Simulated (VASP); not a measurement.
**Run report: MoTe2, single-point calculation (part 2 of 3)**

MoTe2 (P-3m1, 12 atoms in the cell); Kohn-Sham DFT of a periodic cell, PBEsol, DFT+U, VASP PAW PBE potentials, recommended, no spin polarisation (VASP 6.6.1); cutoff 520 eV, 7×7×1 k-mesh, fermi-dirac of 0.05 eV. The structure derives from a Materials Project entry. It belongs to a series of runs on one base structure; here: U = 8.

Geometry of the input (Å; fractional positions):
```
3.5614  0.0000  0.0000
-1.7807  3.0842  0.0000
0.0000  0.0000  38.9903
Te 0.3333  0.6667  0.3282
Te 0.3333  0.6667  0.9518
Te 0.6667  0.3333  0.1401
Te 0.6667  0.3333  0.7636
Te 0.6667  0.3333  0.0482
Te 0.6667  0.3333  0.6718
Te 0.3333  0.6667  0.2364
Te 0.3333  0.6667  0.8599
Mo 0.6667  0.3333  0.2823
Mo 0.6667  0.3333  0.9059
Mo 0.3333  0.6667  0.0941
Mo 0.3333  0.6667  0.7177
```

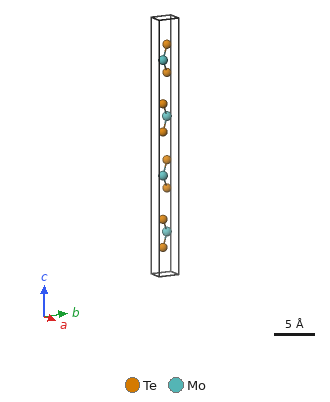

Figure 1. The structure as given in the input (ball-and-stick view of the cell of the calculation, with the vacuum cut short, seen slightly off an axis).

## Parts of OUTCAR, continued
```
  0.3636 -0.0000  0.0000 -0.0001 -0.0000
 -0.0000  0.3957  0.0000 -0.0000 -0.0001
  0.0000  0.0000  0.3874 -0.0000 -0.0000
 -0.0001 -0.0000 -0.0000  0.3957 -0.0000
 -0.0000 -0.0001 -0.0000 -0.0000  0.3636

spin component  2

  0.3636 -0.0000  0.0000 -0.0001 -0.0000
 -0.0000  0.3957  0.0000 -0.0000 -0.0001
  0.0000  0.0000  0.3874 -0.0000 -0.0000
 -0.0001 -0.0000 -0.0000  0.3957 -0.0000
 -0.0000 -0.0001 -0.0000 -0.0000  0.3636

 occupancies and eigenvectors

  o =  0.3636  v =  0.9966  0.0002  0.0000  0.0029  0.0825  0.0000  0.0000  0.0000  0.0000  0.0000      0.0000  0.0000  0.0000  0.0000  0.0000  0.0000  0.0000  0.0000  0.0000  0.0000
  o =  0.3636  v =  0.0000  0.0000  0.0000  0.0000  0.0000  0.9966  0.0002  0.0000  0.0029  0.0825      0.0000  0.0000  0.0000  0.0000  0.0000  0.0000  0.0000  0.0000  0.0000  0.0000
  o =  0.3636  v = -0.0825  0.0029  0.0000 -0.0002  0.9966  0.0000  0.0000  0.0000  0.0000  0.0000      0.0000  0.0000  0.0000  0.0000  0.0000  0.0000  0.0000  0.0000  0.0000  0.0000
  o =  0.3636  v =  0.0000  0.0000  0.0000  0.0000  0.0000 -0.0825  0.0029  0.0000 -0.0002  0.9966      0.0000  0.0000  0.0000  0.0000  0.0000  0.0000  0.0000  0.0000  0.0000  0.0000
  o =  0.3874  v =  0.0000 -0.0000  1.0000  0.0000 -0.0000  0.0000  0.0000  0.0000  0.0000  0.0000      0.0000  0.0000  0.0000  0.0000  0.0000  0.0000  0.0000  0.0000  0.0000  0.0000
  o =  0.3874  v =  0.0000  0.0000  0.0000  0.0000  0.0000  0.0000 -0.0000  1.0000  0.0000 -0.0000      0.0000  0.0000  0.0000  0.0000  0.0000  0.0000  0.0000  0.0000  0.0000  0.0000
  o =  0.3957  v =  0.0000  1.0000  0.0000 -0.0000 -0.0029  0.0000  0.0000  0.0000  0.0000  0.0000      0.0000  0.0000  0.0000  0.0000  0.0000  0.0000  0.0000  0.0000  0.0000  0.0000
  o =  0.3957  v =  0.0000  0.0000  0.0000  0.0000  0.0000  0.0000  1.0000  0.0000 -0.0000 -0.0029      0.0000  0.0000  0.0000  0.0000  0.0000  0.0000  0.0000  0.0000  0.0000  0.0000
  o =  0.3957  v =  0.0000  0.0000  0.0000  0.0000  0.0000 -0.0029  0.0000 -0.0000  1.0000 -0.0000      0.0000  0.0000  0.0000  0.0000  0.0000  0.0000  0.0000  0.0000  0.0000  0.0000
  o =  0.3957  v = -0.0029  0.0000 -0.0000  1.0000 -0.0000  0.0000  0.0000  0.0000  0.0000  0.0000      0.0000  0.0000  0.0000  0.0000  0.0000  0.0000  0.0000  0.0000  0.0000  0.0000

atom =  11  type =  2  l = 2

 onsite density matrix

spin component  1

  0.3636  0.0000  0.0000 -0.0001 -0.0000
  0.0000  0.3957  0.0000 -0.0000 -0.0001
  0.0000  0.0000  0.3874 -0.0000 -0.0000
 -0.0001 -0.0000 -0.0000  0.3957 -0.0000
 -0.0000 -0.0001 -0.0000 -0.0000  0.3636

spin component  2

  0.3636  0.0000  0.0000 -0.0001 -0.0000
  0.0000  0.3957  0.0000 -0.0000 -0.0001
  0.0000  0.0000  0.3874 -0.0000 -0.0000
 -0.0001 -0.0000 -0.0000  0.3957 -0.0000
 -0.0000 -0.0001 -0.0000 -0.0000  0.3636

 occupancies and eigenvectors

  o =  0.3636  v =  0.9990  0.0001  0.0000  0.0029  0.0452  0.0000  0.0000  0.0000  0.0000  0.0000      0.0000  0.0000  0.0000  0.0000  0.0000  0.0000  0.0000  0.0000  0.0000  0.0000
  o =  0.3636  v =  0.0000  0.0000  0.0000  0.0000  0.0000  0.9990  0.0001  0.0000  0.0029  0.0452      0.0000  0.0000  0.0000  0.0000  0.0000  0.0000  0.0000  0.0000  0.0000  0.0000
  o =  0.3636  v = -0.0452  0.0029  0.0000 -0.0001  0.9990  0.0000  0.0000  0.0000  0.0000  0.0000      0.0000  0.0000  0.0000  0.0000  0.0000  0.0000  0.0000  0.0000  0.0000  0.0000
  o =  0.3636  v =  0.0000  0.0000  0.0000  0.0000  0.0000 -0.0452  0.0029  0.0000 -0.0001  0.9990      0.0000  0.0000  0.0000  0.0000  0.0000  0.0000  0.0000  0.0000  0.0000  0.0000
  o =  0.3874  v =  0.0000 -0.0000  1.0000 -0.0000 -0.0000  0.0000  0.0000  0.0000  0.0000  0.0000      0.0000  0.0000  0.0000  0.0000  0.0000  0.0000  0.0000  0.0000  0.0000  0.0000
  o =  0.3874  v =  0.0000  0.0000  0.0000  0.0000  0.0000  0.0000 -0.0000  1.0000 -0.0000 -0.0000      0.0000  0.0000  0.0000  0.0000  0.0000  0.0000  0.0000  0.0000  0.0000  0.0000
  o =  0.3957  v = -0.0000 -1.0000 -0.0000  0.0000  0.0029  0.0000  0.0000  0.0000  0.0000  0.0000      0.0000  0.0000  0.0000  0.0000  0.0000  0.0000  0.0000  0.0000  0.0000  0.0000
  o =  0.3957  v =  0.0000  0.0000  0.0000  0.0000  0.0000 -0.0000 -1.0000 -0.0000  0.0000  0.0029      0.0000  0.0000  0.0000  0.0000  0.0000  0.0000  0.0000  0.0000  0.0000  0.0000
  o =  0.3957  v =  0.0000  0.0000  0.0000  0.0000  0.0000  0.0029 -0.0000 -0.0000 -1.0000  0.0000      0.0000  0.0000  0.0000  0.0000  0.0000  0.0000  0.0000  0.0000  0.0000  0.0000
  o =  0.3957  v =  0.0029 -0.0000 -0.0000 -1.0000  0.0000  0.0000  0.0000  0.0000  0.0000  0.0000      0.0000  0.0000  0.0000  0.0000  0.0000  0.0000  0.0000  0.0000  0.0000  0.0000

atom =  12  type =  2  l = 2

 onsite density matrix

spin component  1

  0.3641  0.0000  0.0000  0.0002 -0.0000
  0.0000  0.3963 -0.0000 -0.0000  0.0002
  0.0000 -0.0000  0.3854 -0.0000 -0.0000
  0.0002 -0.0000 -0.0000  0.3963  0.0000
 -0.0000  0.0002 -0.0000  0.0000  0.3641

spin component  2

  0.3641  0.0000  0.0000  0.0002 -0.0000
  0.0000  0.3963 -0.0000 -0.0000  0.0002
  0.0000 -0.0000  0.3854 -0.0000 -0.0000
  0.0002 -0.0000 -0.0000  0.3963  0.0000
 -0.0000  0.0002 -0.0000  0.0000  0.3641

 occupancies and eigenvectors

  o =  0.3641  v =  0.0398 -0.0074  0.0000 -0.0003  0.9992  0.0000  0.0000  0.0000  0.0000  0.0000      0.0000  0.0000  0.0000  0.0000  0.0000  0.0000  0.0000  0.0000  0.0000  0.0000
  o =  0.3641  v =  0.0000  0.0000  0.0000  0.0000  0.0000  0.0398 -0.0074  0.0000 -0.0003  0.9992      0.0000  0.0000  0.0000  0.0000  0.0000  0.0000  0.0000  0.0000  0.0000  0.0000
  o =  0.3641  v =  0.0000  0.0000  0.0000  0.0000  0.0000  0.9992  0.0003 -0.0000 -0.0074 -0.0398      0.0000  0.0000  0.0000  0.0000  0.0000  0.0000  0.0000  0.0000  0.0000  0.0000
  o =  0.3641  v =  0.9992  0.0003 -0.0000 -0.0074 -0.0398  0.0000  0.0000  0.0000  0.0000  0.0000      0.0000  0.0000  0.0000  0.0000  0.0000  0.0000  0.0000  0.0000  0.0000  0.0000
  o =  0.3854  v =  0.0000  0.0000  1.0000 -0.0000 -0.0000  0.0000  0.0000  0.0000  0.0000  0.0000      0.0000  0.0000  0.0000  0.0000  0.0000  0.0000  0.0000  0.0000  0.0000  0.0000
  o =  0.3854  v =  0.0000  0.0000  0.0000  0.0000  0.0000  0.0000  0.0000  1.0000 -0.0000 -0.0000      0.0000  0.0000  0.0000  0.0000  0.0000  0.0000  0.0000  0.0000  0.0000  0.0000
  o =  0.3963  v = -0.0000  1.0000 -0.0000 -0.0000  0.0074  0.0000  0.0000  0.0000  0.0000  0.0000      0.0000  0.0000  0.0000  0.0000  0.0000  0.0000  0.0000  0.0000  0.0000  0.0000
  o =  0.3963  v =  0.0000  0.0000  0.0000  0.0000  0.0000 -0.0000  1.0000 -0.0000 -0.0000  0.0074      0.0000  0.0000  0.0000  0.0000  0.0000  0.0000  0.0000  0.0000  0.0000  0.0000
  o =  0.3963  v =  0.0000  0.0000  0.0000  0.0000  0.0000  0.0074  0.0000 -0.0000  1.0000  0.0000      0.0000  0.0000  0.0000  0.0000  0.0000  0.0000  0.0000  0.0000  0.0000  0.0000
  o =  0.3963  v =  0.0074  0.0000 -0.0000  1.0000  0.0000  0.0000  0.0000  0.0000  0.0000  0.0000      0.0000  0.0000  0.0000  0.0000  0.0000  0.0000  0.0000  0.0000  0.0000  0.0000

 number of electron     104.0000004 magnetization

 Free energy of the ion-electron system (eV)
  ---------------------------------------------------
  ext. energy  EPLUGINS =         0.00000000
  ---------------------------------------------------
  free energy    TOTEN  =       -40.42287825 eV

  energy without entropy =      -40.42287229  energy(sigma->0) =      -40.42287527

 E-fermi :   4.7019     XC(G=0):  -7.8648     alpha+bet : -9.6140

 val. band max:        4.2026647041   @ k =   0.0000   0.0000   0.0000
 cond. band min:       5.3162279292   @ k =   0.2857   0.2857   0.0000
 fundamental gap:      1.1135632251
 Fermi energy:         4.7018942336

 k-point     1 :       0.0000    0.0000    0.0000
  band No.  band energies     occupation
      1     -57.4198      2.00000
      2     -57.4198      2.00000
      3     -57.4172      2.00000
      4     -57.4172      2.00000
      5     -31.5014      2.00000
      6     -31.5014      2.00000
      7     -31.5014      2.00000
      8     -31.5014      2.00000
      9     -31.4865      2.00000
     10     -31.4865      2.00000
     11     -31.4865      2.00000
     12     -31.4865      2.00000
     13     -31.4827      2.00000
     14     -31.4827      2.00000
     15     -31.4827      2.00000
     16     -31.4827      2.00000
     17      -8.6539      2.00000
     18      -8.6175      2.00000
     19      -8.5708      2.00000
     20      -8.5329      2.00000
     21      -7.6632      2.00000
     22      -7.5945      2.00000
     23      -7.5169      2.00000
     24      -7.4600      2.00000
     25      -1.3518      2.00000
     26      -1.1587      2.00000
     27      -0.8976      2.00000
     28      -0.6686      2.00000
     29       1.6391      2.00000
     30       2.0595      2.00000
     31       2.4916      2.00000
     32       2.4916      2.00000
     33       2.4935      2.00000
     34       2.4935      2.00000
     35       2.4960      2.00000
     36       2.4960      2.00000
     37       2.4982      2.00000
     38       2.4982      2.00000
     39       2.5954      2.00000
     40       3.1372      2.00000
     41       3.1966      2.00000
     42       3.1966      2.00000
     43       3.2000      2.00000
     44       3.2000      2.00000
     45       3.2056      2.00000
     46       3.2056      2.00000
     47       3.2109      2.00000
     48       3.2109      2.00000
     49       3.5582      2.00000
     50       3.9025      2.00000
     51       4.1041      1.99999
     52       4.2027      1.99991
     53       7.0724      0.00000
     54       7.0770      0.00000
     55       7.0922      0.00000
     56       7.0963      0.00000
     57       7.1089      0.00000
     58       7.1110      0.00000
     59       7.1254      0.00000
     60       7.1331      0.00000
     61       7.3939      0.00000
     62       7.4175      0.00000
     63       7.4445      0.00000
     64       7.4745      0.00000

 k-point     2 :       0.1429   -0.0000    0.0000
  band No.  band energies     occupation
      1     -57.4183      2.00000
      2     -57.4183      2.00000
      3     -57.4157      2.00000
      4     -57.4157      2.00000
      5     -31.5073      2.00000
      6     -31.5073      2.00000
      7     -31.5035      2.00000
      8     -31.5035      2.00000
      9     -31.4969      2.00000
     10     -31.4969      2.00000
     11     -31.4968      2.00000
     12     -31.4968      2.00000
     13     -31.4913      2.00000
     14     -31.4913      2.00000
     15     -31.4876      2.00000
     16     -31.4876      2.00000
     17      -8.3802      2.00000
     18      -8.3444      2.00000
     19      -8.2984      2.00000
     20      -8.2610      2.00000
     21      -7.4693      2.00000
     22      -7.4042      2.00000
     23      -7.3311      2.00000
     24      -7.2778      2.00000
     25      -1.0504      2.00000
     26      -0.8630      2.00000
     27      -0.6066      2.00000
     28      -0.3782      2.00000
     29       1.4447      2.00000
     30       1.7471      2.00000
     31       1.8213      2.00000
     32       1.8307      2.00000
     33       1.8402      2.00000
     34       1.8484      2.00000
     35       2.0700      2.00000
     36       2.2530      2.00000
     37       2.6928      2.00000
     38       2.6971      2.00000
     39       2.7028      2.00000
     40       2.7076      2.00000
     41       2.8499      2.00000
     42       2.8562      2.00000
     43       2.8648      2.00000
     44       2.8721      2.00000
     45       3.0841      2.00000
     46       3.1416      2.00000
     47       3.2736      2.00000
     48       3.5246      2.00000
     49       3.5875      2.00000
     50       3.8880      2.00000
     51       3.9506      2.00000
     52       3.9766      2.00000
     53       6.2717      0.00000
     54       6.3054      0.00000
     55       6.3279      0.00000
     56       6.3452      0.00000
     57       6.3463      0.00000
     58       6.4590      0.00000
     59       6.4818      0.00000
     60       6.5017      0.00000
     61       6.8520      0.00000
     62       6.8935      0.00000
     63       6.9460      0.00000
     64       6.9970      0.00000

 k-point     3 :       0.2857   -0.0000    0.0000
  band No.  band energies     occupation
      1     -57.4149      2.00000
      2     -57.4149      2.00000
      3     -57.4123      2.00000
      4     -57.4123      2.00000
      5     -31.5537      2.00000
      6     -31.5537      2.00000
      7     -31.5499      2.00000
      8     -31.5499      2.00000
      9     -31.5023      2.00000
     10     -31.5022      2.00000
     11     -31.4985      2.00000
     12     -31.4985      2.00000
     13     -31.4867      2.00000
     14     -31.4867      2.00000
     15     -31.4867      2.00000
     16     -31.4867      2.00000
     17      -7.6451      2.00000
     18      -7.6128      2.00000
     19      -7.5710      2.00000
     20      -7.5370      2.00000
     21      -6.9535      2.00000
     22      -6.9003      2.00000
     23      -6.8419      2.00000
     24      -6.8001      2.00000
     25      -0.4023      2.00000
     26      -0.2660      2.00000
     27      -0.0880      2.00000
     28       0.0512      2.00000
     29       0.3972      2.00000
     30       0.4277      2.00000
     31       0.4918      2.00000
     32       0.6115      2.00000
     33       0.7426      2.00000
     34       0.8783      2.00000
     35       0.9434      2.00000
     36       0.9553      2.00000
     37       2.2274      2.00000
     38       2.2369      2.00000
     39       2.2497      2.00000
     40       2.2608      2.00000
     41       2.5344      2.00000
     42       2.6790      2.00000
     43       2.8786      2.00000
     44       3.0654      2.00000
     45       3.1708      2.00000
     46       3.1854      2.00000
     47       3.2027      2.00000
     48       3.2159      2.00000
     49       3.2597      2.00000
     50       3.3103      2.00000
     51       3.3360      2.00000
     52       3.3437      2.00000
     53       5.4829      0.00000
     54       5.5963      0.00000
     55       5.7457      0.00000
     56       5.8945      0.00000
     57       6.0522      0.00000
     58       6.0869      0.00000
     59       6.1303      0.00000
     60       6.1646      0.00000
     61       6.2791      0.00000
     62       6.4610      0.00000
     63       6.6973      0.00000
     64       6.9095      0.00000
```

Time and hardware: the PBEsol+U single point behind this (12 atoms in its input) took 13 min of wall time on one MPI rank of Intel Xeon Platinum 8259CL (Skylake/Cascade Lake). Command: `mpirun -np 1 vasp_std > vasp.out`. The host was shared with other jobs.
